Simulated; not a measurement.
MoSe2 (space group R3m, No. 160): a calculation's input that goes back to an entry of the Crystallography Open Database (an earlier step may have relaxed or displaced it).

```
Mo Se
1.0
     3.28251    0.00000    0.00000
    -1.64126    2.84274    0.00000
     0.00000    0.00000   18.99226
Mo Se
3 6
Direct
  0.00000 0.00000 0.33315
  0.66667 0.33333 0.66648
  0.33333 0.66667 0.99982
  0.66667 0.33333 0.08785
  0.33333 0.66667 0.24523
  0.33333 0.66667 0.42119
  0.00000 0.00000 0.57857
  0.00000 0.00000 0.75452
  0.66667 0.33333 0.91190
```

Describe how the polyhedra about Mo are linked (bonds: Mo–Se below 2.8 Å).

Mo: MoSe6 trigonal prism, sharing edges with six neighbours.

They form layers of edge-sharing trigonal prisms parallel to (001).

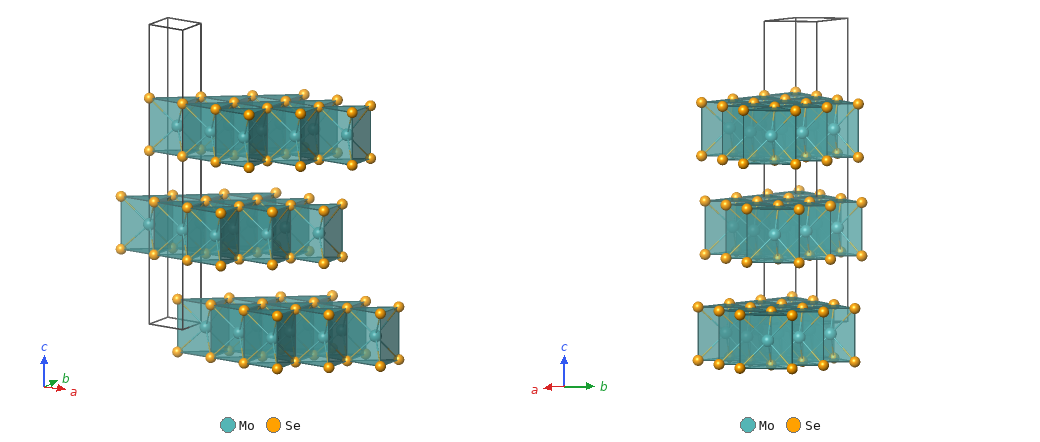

Polyhedra are drawn about Mo (bonds: Mo–Se below 2.8 Å); other atoms are plain spheres. Two views of the same piece.

Time and hardware: the PBE+D3(BJ) single point behind this (3 atoms in its input) was stopped at its time limit after 16 s of wall time on one thread (processor not recorded). The program was a development build.
